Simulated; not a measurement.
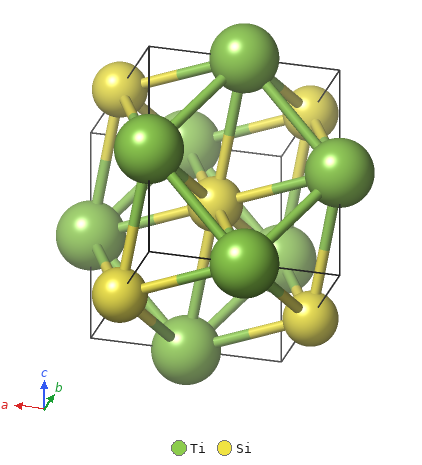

Ball-and-stick representation of a periodic structure, projected from a general direction. The lines enclose the simulation cell; boundary atoms appear with their images.

The run was set up as follows:
```yaml
crystal:
  lattice:
    - [-3.6053394504, 0.0, 0.0]
    - [0.0, 0.0, 3.7927044821]
    - [0.0, 4.132575256, 0.0]
  atoms:
    - { symbol: Ti, position: [0.0, 0.0, 0.5] }
    - { symbol: Ti, position: [0.5, 0.0, 0.0] }
    - { symbol: Si, position: [0.5, 0.5, 0.5] }
    - { symbol: Si, position: [1.0, 0.5, 0.0] }
basis:
  ecutwfc: 420
kpoints:
  mp_grid: { grid: [10, 10, 8] }
hamiltonian:
  xc: pbesol
scf:
  occupations: { method: gaussian, width: 0.15 }
output:
  forces: true
  stress: true
  eigenvalues: true
  write_density: true
  write_potential: true
  elf: true
  volumetric_format: npy
```
Run as:
```sh
dft run input.yaml --threads 1 --pin off --max-ram 2560MiB --backend cpu --events-out ev --progress --plain --runs-dir out
```

Results below were computed with DFT PBEsol, scalar-relativistic, plane waves, PAW; the settings were plane waves up to 420 eV, a 10×10×8 sampling of the Brillouin zone, Gaussian smearing of 0.15 eV, no spin polarisation.

**Metal or not?**

No gap: in this calculation bands cross the Fermi level.

**What pressure does the calculation give for this cell?**

The computed pressure is 0.0 GPa, close to zero.

Source of the structure: a structure listed in the Materials Project. Earlier steps of the study may have refined or changed the cell and positions. An electronic-structure calculation with the program was run on it.

The PBEsol single point behind this (4 atoms in its input) needed 4.3 s of wall time on one thread of AMD EPYC 9R45 (Zen 5), with a peak memory of 0.49 GiB. The host was shared, and the program was a development build.
